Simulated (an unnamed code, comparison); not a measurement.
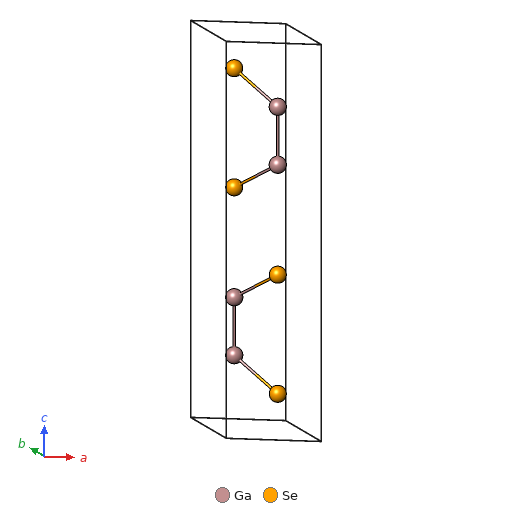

System: GaSe (hexagonal layered), space group P6_3/mmc (No. 194). The picture shows the cell.

The given structure:
```xyz
8
Lattice="3.7420 0.0000 0.0000 -1.8710 3.2407 0.0000 0.0000 0.0000 15.9190" Properties=species:S:1:pos:R:3 pbc="T T T"
Ga    0.0000    2.1604    2.8177
Ga    1.8710    1.0802   10.7772
Ga    0.0000    2.1604    5.1418
Ga    1.8710    1.0802   13.1013
Se    0.0000    2.1604    9.5514
Se    1.8710    1.0802    1.5919
Se    0.0000    2.1604   14.3271
Se    1.8710    1.0802    6.3676
```

Calculation (unnamed code): density functional and related methods for the ideal system with static nuclei, beside a published experiment.

- method: PBE+D3(BJ)
- wave cutoff: 420 eV
- k mesh: 9x9x2

The measurement: Raman spectroscopy, 488 nm; bulk crystal.

Where a cell is printed it is the start; the values come from the cell relaxed at the level named.

What does the calculation give for the comparison of calculated and measured values of the phonon frequency? The cases: A1g no.1; E2g no.2; A1g no.2.

The mean deviation, computed less measured, is −5.6 cm⁻¹ and the mean absolute deviation 5.6 cm⁻¹; every computed value is too low. The largest miss is that of E2g no.2: 206.6 computed against 214.0 cm⁻¹ measured. The values, computed (measured): A1g no.1 131.7 (136.0); E2g no.2 206.6 (214.0); A1g no.2 302.7 (308.0).

| value | computed phonon frequency (cm⁻¹) | measured |
| --- | --- | --- |
| A1g no.1 | 131.7 | 136.0 |
| E2g no.2 | 206.6 | 214.0 |
| A1g no.2 | 302.7 | 308.0 |

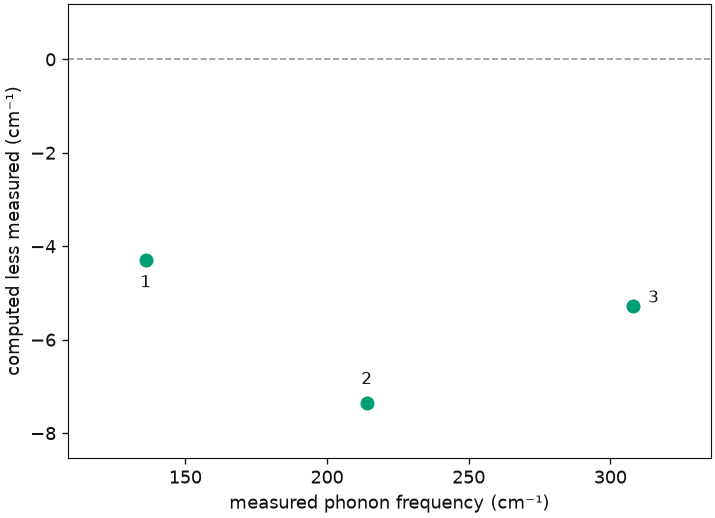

The deviations are plotted against the measured values. Points: 1 = A1g no.1; 2 = E2g no.2; 3 = A1g no.2.

Caveats: about the measurement of A1g no.1: End-member sample probably a thin flake on GaAs, since substrate peaks appear in the spectrum; polytype not stated; same symmetry and rank; harmonic calculation against the room-temperature line; about the measurement of E2g no.2: End-member sample probably a thin flake on GaAs, since substrate peaks appear in the spectrum; polytype not stated; same symmetry; the in-layer E2g mode, as the only other E2g is the rigid-layer shear near 19 cm⁻¹; about the measurement of A1g no.2: End-member sample probably a thin flake on GaAs, since substrate peaks appear in the spectrum; polytype not stated; same symmetry and rank; harmonic calculation against the room-temperature line.

Notes kept with the whole set of runs made for this paper; some concern runs or levels that aren't shown here:
- The PBEsol cell is sensitive to the k mesh: c moves from 16.164 to 16.383 Å between the 6×6×2 mesh of the earlier, looser relaxation and the final 12×12×2 mesh; a still denser mesh was not tried.
- Warning in the output of PBE+D3(BJ) gamma on 9×9×2, PBEsol gamma on 12×12×2: WARN: field response: ε∞ stands inside a basis, on 14×14×4 points; the force constants stand on the 9×9×2 k-mesh, whose period is 8.86 times the interband length at k = (0.0000, 0.0000, 0.0000), direct gap 0.865 eV, under 14: take them and everything formed from them as unconverged, and compare with a denser kpoints.mp_grid
- Warning in the output of PBE+D3(BJ), cutoff lowered to 240 eV static on 9×9×2: Warning: basis.ecutwfc = 240 eV is below the records' recommended 420 eV, and the density's cutoff is lower with it unless basis.ecutrho_ratio is high enough to keep the records' density cutoff: compare with a run at a higher cutoff
- Warning in the output of PBE+D3(BJ), coarse k mesh gamma on 6×6×1: WARN: field response: the 6×6×1 k-mesh looks too coarse for the field response at k = (0.0000, 0.0000, 0.0000), direct gap 0.896 eV: take ε∞, Z* and everything formed from them as unconverged in the mesh. The response there varies over an interband length of 2.04 Å as this mesh's differences read it, which a coarse mesh reads sh
- Levels with a program named in square brackets are cheap methods (force fields, semi-empirical and tight-binding models, small bases), run as shipped; force fields were fitted by their makers to measured properties of such substances, so their agreement is no prediction.
- The G0W0 on PBE run 'gw' ended as timeout.
- The dielectric-dependent PBE0 run 'scf' ended as timeout.
- The r2SCAN run 'dielectric' ended as timeout.
- Functionals with unscreened exact exchange ran on a coarse mesh, on which their gaps converge slowly.
- Levels not marked +SOC leave out spin-orbit coupling, which matters for the bands of elements this heavy.
- The levels marked 'coarse k mesh' or 'cutoff lowered' are unconverged on purpose, to show what the saving costs.
- The runs used are flagged as follows: the k mesh is coarse for the response to a field (PBE+D3(BJ) gamma on 9×9×2, PBEsol gamma on 12×12×2, PBE+D3(BJ), coarse k mesh gamma on 6×6×1); the cutoff lies below the one recommended for the datasets (PBE+D3(BJ), cutoff lowered to 240 eV static on 9×9×2).
- In the response runs with D3(BJ) the weights of each atom's dispersion references are held at those of the relaxed crystal, so the change of the C6 coefficients with coordination enters the force constants only in part.
- Finished on this crystal but giving none of the quantities compared: PBE+D3(BJ)+SOC.

Timing: 18 of the runs behind this (unnamed code) needed 7.5 s to 15 min of wall time each (median 55 s), on 1 to 8 threads of various AMD EPYC, Arm Neoverse and Intel Xeon processors. For example: PBE band structure (8 atoms), 7.5 s on 8 threads; r2SCAN single point (8 atoms), 8.9 s on 8 threads; LDA cell relaxation (8 atoms), 47 s on 4 threads; r2SCAN+rVV10 relaxation (8 atoms), 55 s on 8 threads; PBE0 single point (8 atoms), 3.7 min on 8 threads; PBEsol phonon run, 15 min on 2 threads. Launch command of the longest: `dft run input.yaml --threads 2 --pin off --max-ram 7168MiB --backend cpu --events-out ev --progress --plain --runs-dir out`. This isn't a like-for-like benchmark. The hosts were shared with other jobs. The unnamed code was a development build.
